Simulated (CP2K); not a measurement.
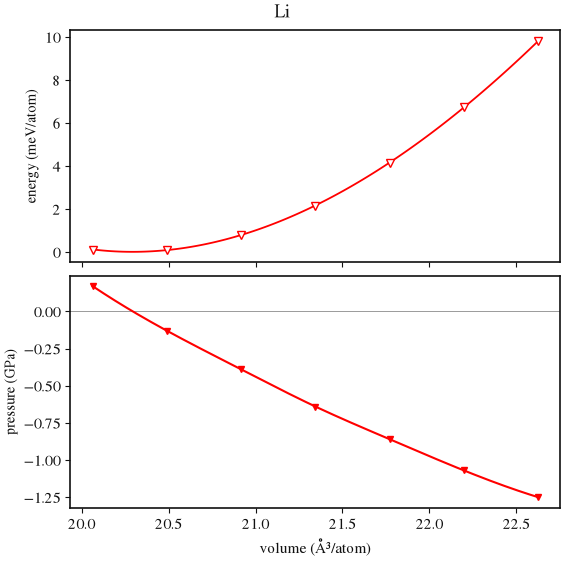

The figure shows the energy and pressure against volume for Li, space group P6_3/mmc (No. 194).

Structure:
```xyz
2
Lattice="3.1110 0.0000 0.0000 -1.5555 2.6942 0.0000 0.0000 0.0000 5.0930" Properties=species:S:1:pos:R:3 pbc="T T T"
Li    1.5555    0.8981    3.8197
Li    0.0000    1.7961    1.2732
```

How it was computed, with CP2K 2026.2: DFT in Gaussian orbitals with a plane-wave density, no spin polarisation; energies at scaled volumes of the given cell, shape and fractions fixed, counted from the fit's minimum, third-order Birch-Murnaghan fit. Level: PBE.

- k mesh: 10×10×5
- occupations: Fermi–Dirac
- smearing width: 0.05 eV
- potentials: GTH PBE with UZH TZVP basis
- density cutoff: 6123 eV
- program settings: ngrids 4, basis sets Li TZVP-MOLOPT-PBE-GTH-q3, cutoff ry 450 Ry, rel cutoff ry 60 Ry

Q: Give the fitted equation-of-state parameters.

A: A third-order Birch–Murnaghan fit gives V0 = 20.29 Å³/atom, B0 = 13.6 GPa and B′ = 3.0.

Q: What does the pressure do across the range?

A: It falls from 0.17 GPa at volume 20.06 Å³/atom to −1.25 GPa at 22.62 Å³/atom, and changes sign near 20.31 Å³/atom.

Note: the atomic fractions, and in a volume scan the shape, are frozen while scaling, which makes layered, chain and framework solids too stiff.

Timing: the PBE equation of state behind this (2 atoms in its input) needed 1.7 min on one thread of Arm Neoverse V1. The host was shared, so the time is rough.
